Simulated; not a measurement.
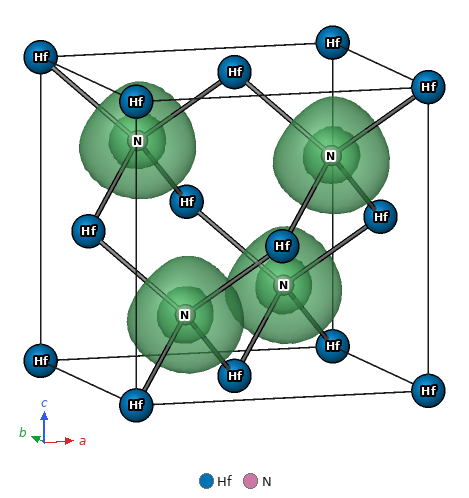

*HfN. Isosurface of the electron localisation function at 0.7 (green), seen at an oblique angle. Only the valence region is drawn (cores and ρ < 0.01 e/Å³ removed). Sticks mark near contacts.*

Space group F-43m; a cell that goes back to a database of computed crystals (as listed there, or changed since), not necessarily the ambient phase; computed without spin polarisation.

Computed with DFT PBEsol, scalar-relativistic, plane waves, PAW.

Question: What do the ELF domains correspond to?

Answer: The ELF exceeds this value in four regions wrapped around N (the valence shell of each), counted in one cell of 8 atoms. Regions shared between cells count once.

Values along some short contacts:
Hf–N (2.11 Å): the ELF peaks at about 0.80 in the valence shell of N, 0.6 Å from its nucleus, and drops to about 0.25 between the two atoms: no localised pair shows between them.

Question: Does the calculation give a band gap?

Answer: It is gapless in this calculation (a metal or semimetal).

Timing: a run of the PBEsol cell relaxation behind this (2 atoms in its input) took 46 s of wall time on 2 threads of Intel Xeon Platinum 8259CL (Skylake/Cascade Lake), with a peak memory of 0.46 GiB. The host was shared, so the time is rough. The program was a development build.
